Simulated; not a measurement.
# TiSe2: stress in a strained cell

TiSe2 is deformed so: equal xx and yy strain of -2 %. What stress and forces result, by LAPW, PAW and all-electron datasets made for the crystal?

A COD entry behind a cell of this session may itself be a prediction, so a difference from it is no test against experiment.

Method: DFT PBE, scalar-relativistic.

### Step 1. The starting structure

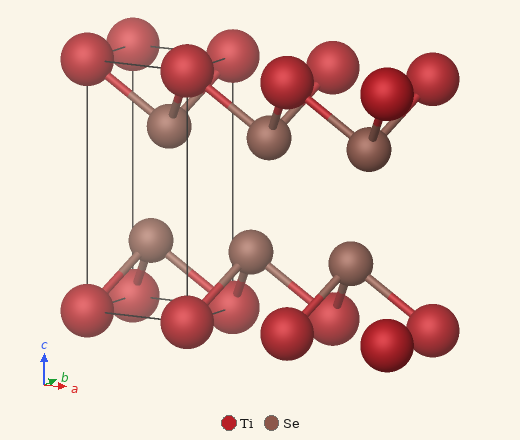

Start, viewed slightly off an axis; titanium red, selenium brown. 3×1×1 cells are drawn. Atoms on the faces are drawn again on the opposite ones.

Structure file:

```cif
data_structure
_symmetry_space_group_name_H-M 'P-3m1'
_symmetry_Int_Tables_number 164
_cell_length_a 3.5360
_cell_length_b 3.5360
_cell_length_c 6.0040
_cell_angle_alpha 90.000
_cell_angle_beta 90.000
_cell_angle_gamma 120.000
_cell_volume 65.01
loop_
_atom_site_label
_atom_site_type_symbol
_atom_site_symmetry_multiplicity
_atom_site_Wyckoff_symbol
_atom_site_fract_x
_atom_site_fract_y
_atom_site_fract_z
_atom_site_occupancy
Ti1 Ti 1 a 0.00000 0.00000 0.00000 1
Se1 Se 2 d 0.33333 0.66667 0.25520 1
```

The file gives the conventional cell by its symmetry; the runs use the cell typed in the input.

Atoms are numbered in the order of the input: Ti1, Se2, Se3.

### Step 2. After the deformation

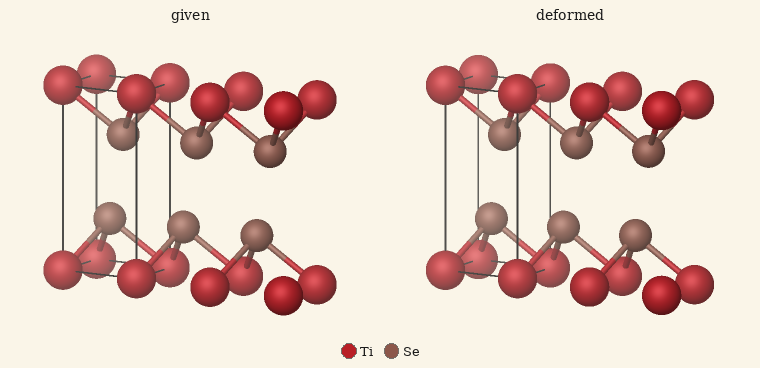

Given and deformed, at one scale.

Space group P-3m1 before, P-3m1 after.

### Step 3. Full-potential LAPW

The input, input.yaml:

```yaml
crystal:
  lattice:
    - [3.4652817705, 0.0, 0.0]
    - [-1.7326408852, 3.0010220446, 0.0]
    - [0.0, 0.0, 6.004]
  atoms:
    - { symbol: Ti, position: [0.0, 0.0, 0.0] }
    - { symbol: Se, position: [0.3333333333, 0.6666666667, 0.2552] }
    - { symbol: Se, position: [0.6666666667, 0.3333333333, 0.7448] }
kpoints:
  mp_grid: { grid: [12, 12, 6] }
  band_path:
    path:
      - [0.0, 0.0, 0.0]
      - [0.5, 0.0, 0.0]
      - [0.3333333333, 0.3333333333, 0.0]
      - [0.0, 0.0, 0.0]
      - [0.0, 0.0, 0.5]
      - [0.5, 0.0, 0.5]
      - [0.3333333333, 0.3333333333, 0.5]
      - [0.0, 0.0, 0.5]
      - [0.5, 0.0, 0.5]
    npoints: 5
scf:
  occupations: { method: fermi_dirac, width: 0.03 }
hamiltonian:
  xc: pbe
  pseudopotentials: { kind: all_electron, lapw: { basis_error: 0.001 } }
output:
  forces: true
  stress: true
  eigenvalues: true
```

Run with:

```sh
$ dft run input.yaml --threads 1 --pin off --max-ram 6144MiB --backend cpu --events-out ev --progress --plain --runs-dir out
```

The log of the run, shortened:

```text
LAPW: plane waves up to 8.547 Å⁻¹, error target 1.0e-3 eV per atom; small_component_spin mean_spin; Ti in spheres of 1.264 Å, 12 of its electrons in bands, Dirac shells []; Se in spheres of 1.256 Å, 24 of its electrons in bands, Dirac shells []
[...]
Pseudopotentials: kind: all_electron
Pseudopotential: Ti, LAPW, valence charge 12, Koelling and Harmon's equation, gaussian nucleus
Pseudopotential: Se, LAPW, valence charge 24, Koelling and Harmon's equation, gaussian nucleus
Functional definition: PBE
[...]
Crystal: 3 atoms, lattice volume = 62.438 Å³
Basis set: ecut = 278.3177758672819 eV, 665 PW (Γ), exchange–correlation at level 2
Bands: 36, of which v1, the nominal top of the filled ones, is band 30 counted from 1 (29 counted from 0)
Symmetry: 12 space group operations
Space group: P-3m1 (ITA 164), of the structure as read, at distance tolerance 4.0e-5 Å
k-points: 100 of 864
[...]
SCF iter   1: F=—  HF=-155488.360237 eV  |F-HF|=—  |Δ(HF+E_count)|=         —  Δρ=3.25e-2  dr2=1.02e0  ethr=1.70e-3  ⟨swp⟩=2.0  Hψ=23534  notcnv=0
[...]
the basis was enlarged: its passes take 233.4 KiB over the memory plan, 1 of 1 planned eigensolver slots
[...]
SCF iter   8: F=-155487.959912 eV  HF=-155487.959912 eV  |F-HF|=8.38e-9  |Δ(HF+E_count)|=   2.65e-7  Δρ=3.36e-6  dr2=2.94e-9  ethr=3.10e-10  ⟨swp⟩=3.0  Hψ=11611  notcnv=0
[...]
NSCF: frozen V_eff on 41 k-points
SCF converged after 8 iterations
Free energy (F): -155487.959912 eV
[...]
E sigma→0 (E₀):  -155487.958464 eV
Entropy (-TS):   -0.002896 eV (-0.965 meV/atom)
Fermi energy:    10.833936 eV
[...]
--- Forces (eV/Å), atoms counted from 1 ---
  atom   1  Ti     0.00000000     0.00000000     0.00000000
  atom   2  Se    -0.00000000     0.00000000     0.40283799
  atom   3  Se     0.00000000    -0.00000000    -0.40283799
[...]
--- Stress (GPa, compression-positive) ---
        5.256367       0.000000       0.000000
       -0.000000       5.256367       0.000000
        0.000000       0.000000       5.103010
  P = ⅓ Tr σ = 5.2052 GPa (52.052 kbar)
--- Band table (eV; the first three rows and the last of 100) ---
[...]
```

It took 70 s on 1 thread of Arm Neoverse V1, shared host; peak memory 0.66 GiB.

In short: pressure 5.21 GPa; no gap; largest force 0.403 eV/Å.

### Step 4. PAW with frozen cores

The input, input.yaml:

```yaml
crystal:
  lattice:
    - [3.4652817705, 0.0, 0.0]
    - [-1.7326408852, 3.0010220446, 0.0]
    - [0.0, 0.0, 6.004]
  atoms:
    - { symbol: Ti, position: [0.0, 0.0, 0.0] }
    - { symbol: Se, position: [0.3333333333, 0.6666666667, 0.2552] }
    - { symbol: Se, position: [0.6666666667, 0.3333333333, 0.7448] }
kpoints:
  mp_grid: { grid: [12, 12, 6] }
scf:
  occupations: { method: fermi_dirac, width: 0.03 }
hamiltonian:
  xc: pbe
  pseudopotentials: { kind: paw }
output:
  forces: true
  stress: true
  eigenvalues: true
  efg: { contact_densities: true }
```

Run with:

```sh
$ dft run input.yaml --threads 1 --pin off --max-ram 6144MiB --backend cpu --events-out ev --progress --plain --runs-dir out
```

The log of the run, shortened:

```text
[...]
Pseudopotentials: kind: paw
Pseudopotential: Ti, paw, valence charge 12, recommended cutoff 420 eV (normal)
Pseudopotential: Se, paw, valence charge 16, recommended cutoff 420 eV (normal)
Functional definition: PBE
[...]
Crystal: 3 atoms, lattice volume = 62.438 Å³
Basis set: ecut = 420 eV, 1215 PW (Γ), exchange–correlation on 48×48×90 points (8 copies of the dense FFT grid, shifted against one another)
Bands: 27, of which v1, the nominal top of the filled ones, is band 22 counted from 1 (21 counted from 0)
Symmetry: 12 space group operations
Space group: P-3m1 (ITA 164), of the structure as read, at distance tolerance 4.0e-5 Å
k-points: 100 of 864
[...]
SCF iter   1: F=—  HF=-13441.122023 eV  |F-HF|=—  |Δ(HF+E_count)|=         —  Δρ=2.76e-3  dr2=1.05e-2  ethr=1.77e-3  ⟨swp⟩=6.0  Hψ=10228  notcnv=0
[...]
  atom   2  Se     0.00000000     0.00000000     0.40262767
  atom   3  Se    -0.00000000    -0.00000000    -0.40262767
[...]
--- Stress (GPa, compression-positive) ---
        5.260394      -0.000000       0.000000
       -0.000000       5.260394       0.000000
        0.000000       0.000000       5.099778
  P = ⅓ Tr σ = 5.2069 GPa (52.069 kbar)
--- PAW observables at the nuclei: V_zz in 10²¹ V/m², potentials from the cell's mean, atoms counted from 1 ---
  atom   1  Ti V_zz =    -2.765929   η = 0.0000   by run symmetry: allowed
            electrostatic potential = -2527.523797 V   contact ρ = 56785.020347 e/Å³
  atom   2  Se V_zz =    -2.899449   η = 0.0000   by run symmetry: allowed
            electrostatic potential = -4711.920627 V   contact ρ = 262885.254329 e/Å³
  atom   3  Se V_zz =    -2.899449   η = 0.0000   by run symmetry: allowed
            electrostatic potential = -4711.920627 V   contact ρ = 262885.254329 e/Å³
--- Band table (eV; the first three rows and the last of 100) ---
[... band rows left out ...]
[...]
```

It took 10 s on 1 thread of Arm Neoverse V1, shared host; peak memory 0.46 GiB.

Read from it: pressure 5.21 GPa; no gap; largest force 0.403 eV/Å; Vzz Ti1 -2.77 (η = 0.00), Se2 -2.90 (η = 0.00) (10²¹ V/m²).

### Step 5. All-electron PAW on datasets made for the crystal

input.yaml: that of step 4 with these lines changed.

```diff
@@ -15,3 +15,3 @@
   xc: pbe
-  pseudopotentials: { kind: paw }
+  pseudopotentials: { kind: all_electron, datasets: crystal }
 output:
```

Run with:

```sh
$ dft run input.yaml --threads 1 --pin off --max-ram 6144MiB --backend cpu --events-out ev --progress --plain --runs-dir out
```

The log of the run, shortened:

```text
[...]
Pseudopotentials: kind: all_electron
Pseudopotential: Ti, paw, valence charge 12, recommended cutoff 220 eV (normal), Koelling and Harmon's equation, gaussian nucleus
Pseudopotential: Se, paw, valence charge 16, recommended cutoff 220 eV (normal), Koelling and Harmon's equation, gaussian nucleus
Functional definition: PBE
[...]
Crystal: 3 atoms, lattice volume = 62.438 Å³
Basis set: ecut = 220 eV, 453 PW (Γ), exchange–correlation on 40×40×72 points (8 copies of the dense FFT grid, shifted against one another)
Bands: 12, of which v1, the nominal top of the filled ones, is band 8 counted from 1 (7 counted from 0)
Symmetry: 12 space group operations
Space group: P-3m1 (ITA 164), of the structure as read, at distance tolerance 4.0e-5 Å
k-points: 100 of 864
[...]
--- Stress (GPa, compression-positive) ---
        5.251594      -0.000000       0.000000
       -0.000000       5.251594       0.000000
        0.000000       0.000000       5.098371
  P = ⅓ Tr σ = 5.2005 GPa (52.005 kbar)
  It holds what live shells' own plane waves past their cutoff add
--- PAW observables at the nuclei: V_zz in 10²¹ V/m², potentials from the cell's mean, atoms counted from 1 ---
  atom   1  Ti V_zz =    -2.712813   η = 0.0000   by run symmetry: allowed
            electrostatic potential = -2527.407404 V   contact ρ = 56832.458785 e/Å³
  atom   2  Se V_zz =    -2.940605   η = 0.0000   by run symmetry: allowed
            electrostatic potential = -4711.875895 V   contact ρ = 262955.703932 e/Å³
  atom   3  Se V_zz =    -2.940605   η = 0.0000   by run symmetry: allowed
            electrostatic potential = -4711.875895 V   contact ρ = 262955.703932 e/Å³
--- Band table (eV; the first three rows and the last of 100) ---
  k-point 0: bands = ["-3.3456", "-1.8602", "5.2581", "8.5457", "8.5457", "10.9461", "11.3540", "11.3540", "11.4491", "11.4656"]
[...]
```

It took 25 s on 1 thread of Arm Neoverse V1, shared host; peak memory 0.7 GiB.

Read from it: pressure 5.20 GPa; no gap; largest force 0.403 eV/Å; Vzz Ti1 -2.71 (η = 0.00), Se2 -2.94 (η = 0.00) (10²¹ V/m²).

### Step 6. Side by side

Stress (GPa, compression positive):

```csv
method,xx,yy,zz,yz,xz,xy
LAPW,5.26,5.26,5.10,0.00,0.00,0.00
PAW,5.26,5.26,5.10,0.00,0.00,0.00
crystal datasets,5.25,5.25,5.10,0.00,0.00,0.00
```

Forces (eV/Å):

```csv
atom,LAPW x,LAPW y,LAPW z,PAW x,PAW y,PAW z,crystal datasets x,crystal datasets y,crystal datasets z
Ti1,0.000,0.000,0.000,0.000,0.000,0.000,0.000,0.000,0.000
Se2,0.000,0.000,0.403,0.000,0.000,0.403,0.000,0.000,0.403
Se3,0.000,0.000,-0.403,0.000,0.000,-0.403,0.000,0.000,-0.403
```

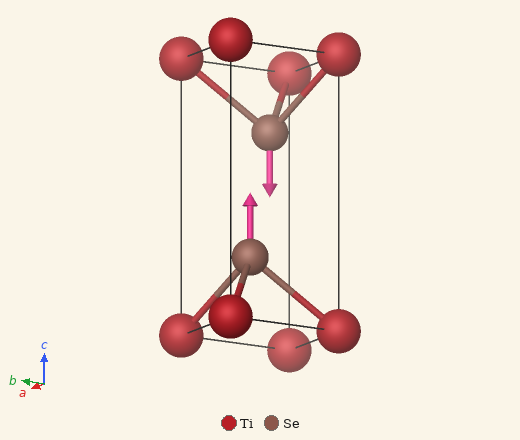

Forces of the LAPW run as arrows; the longest is 0.403 eV/Å.

```
          method  pressure (GPa)  largest force (eV/Å)  Vzz Ti1 (10²¹ V/m²)  Vzz Se2 (10²¹ V/m²)  SCF cycles, all passes
            LAPW            5.21                 0.403                    –                    –                       8
             PAW            5.21                 0.403                -2.77                -2.90                       6
crystal datasets            5.20                 0.403                -2.71                -2.94                      11
```

### Step 7. Outcome

| quantity | value |
| --- | --- |
| pressure | LAPW 5.21, PAW 5.21, crystal datasets 5.20 GPa |
| largest shear or deviatoric stress (LAPW) | 0.10 GPa |

The largest part of the stress beyond the pressure is 0.10 GPa in size, in the zz component; the atoms are carried along and not relaxed. No run of the undeformed cell stands beside it, so the pressure holds what the given cell had before the change. PAW: stress within 0.01 GPa of LAPW, forces within 1 meV/Å. Crystal datasets: stress within 0.01 GPa of LAPW, forces within 1 meV/Å.
